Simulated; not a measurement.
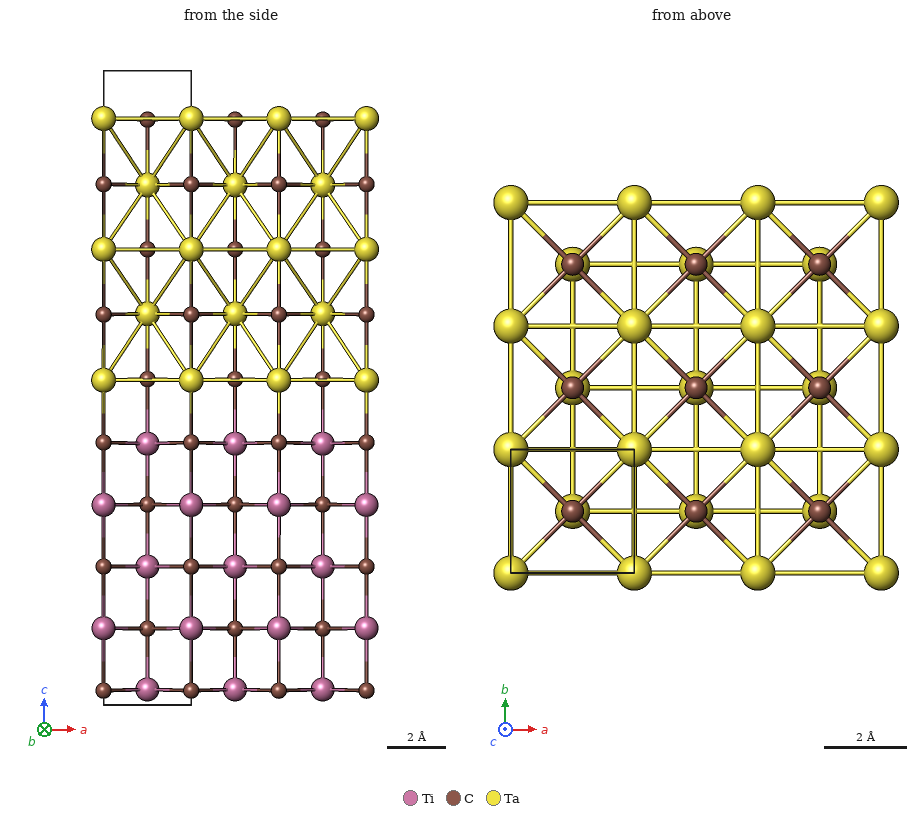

A ball-and-stick picture of a periodic stack of two materials, seen from the side and from above; the box is the simulation cell in a reduced setting, and 3×3 cells are drawn in the plane (a layer on the cell's face shows at both ends).

> What are the two materials, and along which planes are they stacked?

TiC (1 0 0) (Fm-3m, 10 atoms) and TaC (1 0 0) (Fm-3m, 10 atoms).

> Give the in-plane cell and the period of the stack.

The in-plane vectors are 3.04 and 3.04 Å long, those of TiC, to which TaC is strained; the stack repeats after 22.0 Å.

The atoms and the stacking vector were relaxed with DFT PBEsol, scalar-relativistic, plane waves, PAW, the in-plane cell held. The two parents, named as they started, are listed structures, not always the stable forms, and thin layers can change their stacking on relaxation.

Cost: the PBEsol cell relaxation behind this (20 atoms in its input) took 5.7 min of wall time on 2 threads of Arm Neoverse V1, with a peak memory of 1.4 GiB. The host was shared, so the time is rough. The program was a development build.
